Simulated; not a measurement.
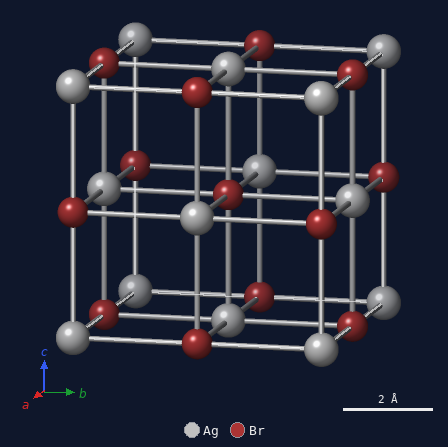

An orthographic ball-and-stick view of the structure, slightly off an axis. The frame is the conventional unit cell; atoms at its boundary are shown with their periodic copies.

The lattice constants are a = 5.79 Å, b = 5.79 Å, c = 5.79 Å, α = 90.00°, β = 90.00°, γ = 90.00°.

Work out the formula from the picture.

AgBr. The cell holds 4 Ag, 4 Br, counting shared atoms by their share.

What kind of lattice is this?

Face-centred cubic.

Which of the 230 space groups is it?

Fm-3m (No. 225), with Ag on 4a and Br on 4b.

Give the coordination environment of Br.

Six Ag in an octahedral arrangement at about 2.9 Å.

In how many dimensions do the bonds extend?

The bonds build a three-dimensional framework.

Provenance: a structure as deposited in the Crystallography Open Database. Earlier steps of the study, as a rule a relaxation of our own, may have changed the cell and positions, so they can lie some per cent off the listed ones. The program was used for an electronic-structure calculation on it.

The r2SCAN single point behind this (2 atoms in its input) needed 1.2 s of wall time on 4 threads of Arm Neoverse V2, with a peak memory of 0.43 GiB. The command was `dft run input.yaml --threads 4 --pin off --max-ram 4608MiB --backend cpu --events-out ev --progress --plain --runs-dir out`. The host was shared, and the program was a development build.
